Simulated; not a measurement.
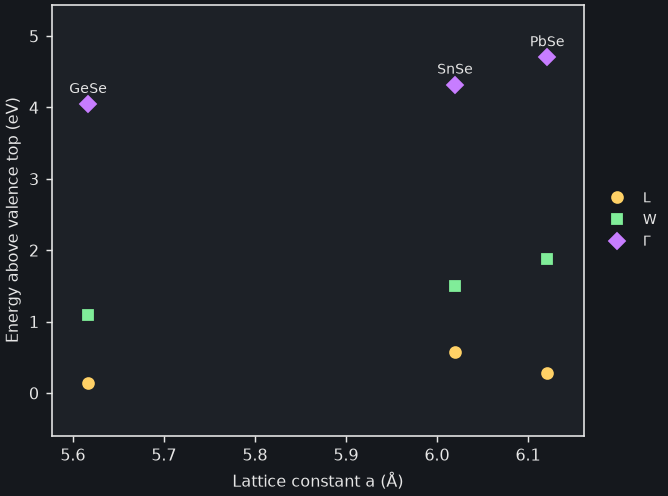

Lowest conduction level at each named k point, counted from the valence-band top at L, for three rocksalt crystals against the lattice constant, each in its database cell. All by LAPW with PBE, without spin-orbit coupling, no moments; potentials: all-electron LAPW.

How does the value at Γ change from Ge to Pb?

GeSe 4.05, SnSe 4.32 and PbSe 4.71 eV: it rises at each step to the heavier element.

With the valence top at L, which of these have their lowest conduction level there too?

GeSe, SnSe and PbSe (direct among these points).

```
compound  a (Å)  k mesh  L (eV)  W (eV)  Γ (eV)
    GeSe  5.617   8×8×8    0.14    1.09    4.05
    SnSe  6.020   8×8×8    0.58    1.50    4.32
    PbSe  6.121   8×8×8    0.29    1.88    4.71
```

Spin-orbit coupling is left out, which matters for Pb, Sn, Se and Ge. LDA, GGA and most meta-GGA functionals understate gaps. The usual form of GeSe is layered orthorhombic. The usual form of SnSe is layered orthorhombic. The cells aren't all at rest for this functional, so they lie at different pressures.

Timing: 3 timed runs behind this (PBE single point; inputs of 2 atoms) needed 6.4 to 7.8 s of wall time each, on one thread of various Arm Neoverse and Intel Xeon processors. The hosts were shared, and the program was a development build.
